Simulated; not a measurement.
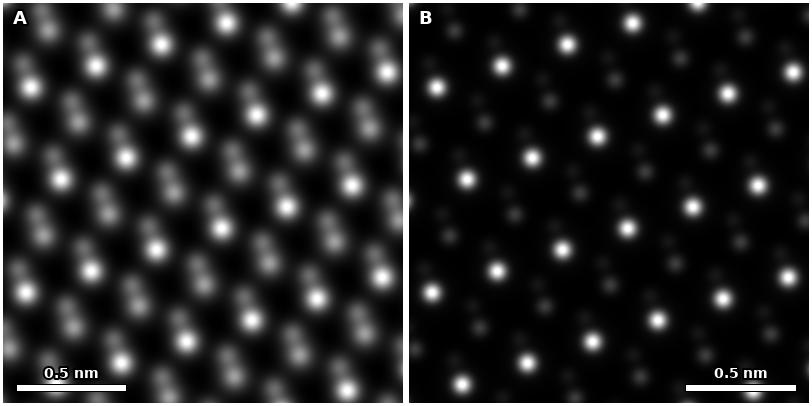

Two simulated images of the same area of AlGaN2 (P-4m2, No. 115) along [100], with a probe of 0.66 Å. One is incoherent Z contrast (Z^1.7 per atom), the other the projected potential of neutral atoms blurred by the probe (iDPC-like, thin sample). Brightness is counted from the darkest point of the image. Structure: coordinates from a relaxation with the program, DFT PBE, scalar-relativistic, plane waves, PAW.

Which panel is which, and how can one tell?

Answer. B is the Z-contrast image and A the potential image. The columns of 1 N per repeat reach about 9 % of the brightest peak (1 Ga) in B but about 42 % in A, mainly since the potential grows much more slowly with atomic number.

Cost: a run of the PBE cell relaxation behind this (4 atoms in its input) took 29 s on one thread of Arm Neoverse V2. The host was shared, and the program was a development build.
